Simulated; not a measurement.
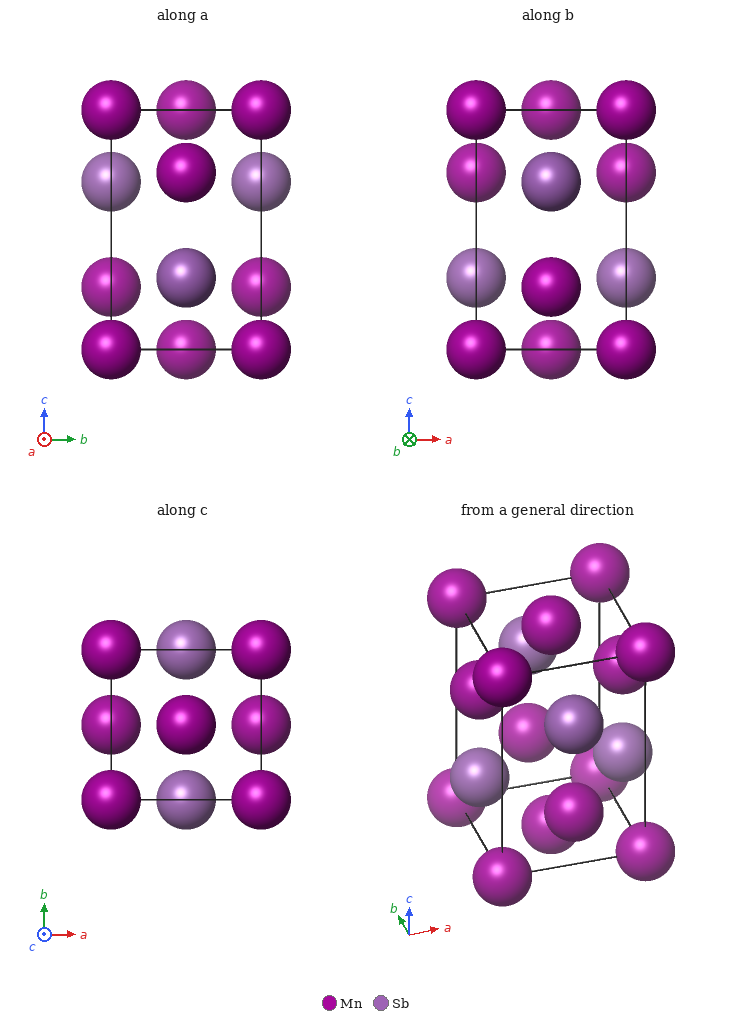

Crystal structure, spheres-only style, seen along the a axis, along the b axis, along the c axis and from a general direction. The parallelepiped is the conventional unit cell.

Question: Read off the composition.

Answer: Mn2Sb. The cell holds 4 Mn, 2 Sb, counting shared atoms by their share.

Question: Give the crystal system and centring.

Answer: Primitive tetragonal.

Question: Which of the 230 space groups is it?

Answer: P4/nmm (No. 129), with Mn on 2a, Mn on 2c and Sb on 2c.

The cell started as a structure as deposited in the Crystallography Open Database. The geometry comes from a coarse first relaxation with the program, DFT PBEsol, scalar-relativistic, plane waves, PAW.

Time and hardware: the PBEsol cell relaxation behind this (6 atoms in its input) needed 8.2 min (wall time) on one thread of Arm Neoverse V1, with a peak memory of 0.64 GiB. The host was shared, so the time is rough. The program was a development build.
